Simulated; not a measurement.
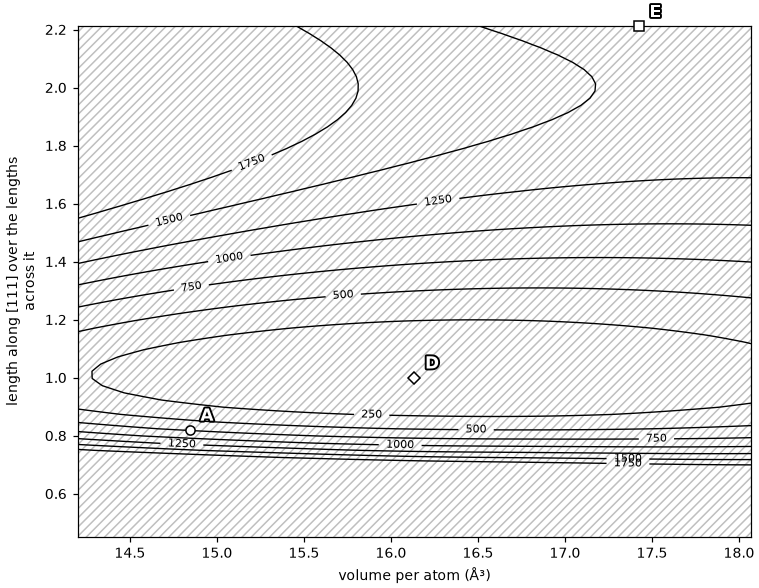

W (Im-3m, No. 229; 1 atom in the cell). 
- The energy is mapped over volume and the cell's shape.
- Coordinates scanned: (1) volume per atom; (2) length along [111] over the lengths across it, relative to the cubic cell.
- Nothing is relaxed (symmetry fixes all fractional coordinates).
- Grid: 7 × 9 points. At 5 points there is no value (left out of the scan, as a rule where atoms come close).
- Points are written as (first, second).
- Energies are in meV/atom, from the lowest grid point.
- Method: DFT PBE, scalar-relativistic, plane waves, PAW. Settings: cutoff 420 eV, k-mesh 22×22×22, gaussian smearing 0.15 eV, no spin polarisation.

In the figure: contour lines labelled in meV/atom (none above 1750), hatched blanks where no value was computed, lettered points. Between grid points the surface is interpolated.

**Which space group has the cell at each letter?**

A: R-3m; D: Im-3m; E: R-3m.

**Rank the lettered points by energy, lowest first.**

D (0 meV/atom), A (728 meV/atom), E (1394 meV/atom).

PAW datasets: the set soft_1.

Timing: the run behind this took 9 min (wall time) on one thread of Arm Neoverse V2. Launch command: `dft run input.yaml --threads 1 --pin off --max-ram 2048MiB --backend cpu --events-out ev --progress --plain --runs-dir out`. The host was shared with other jobs. The program was a development build.
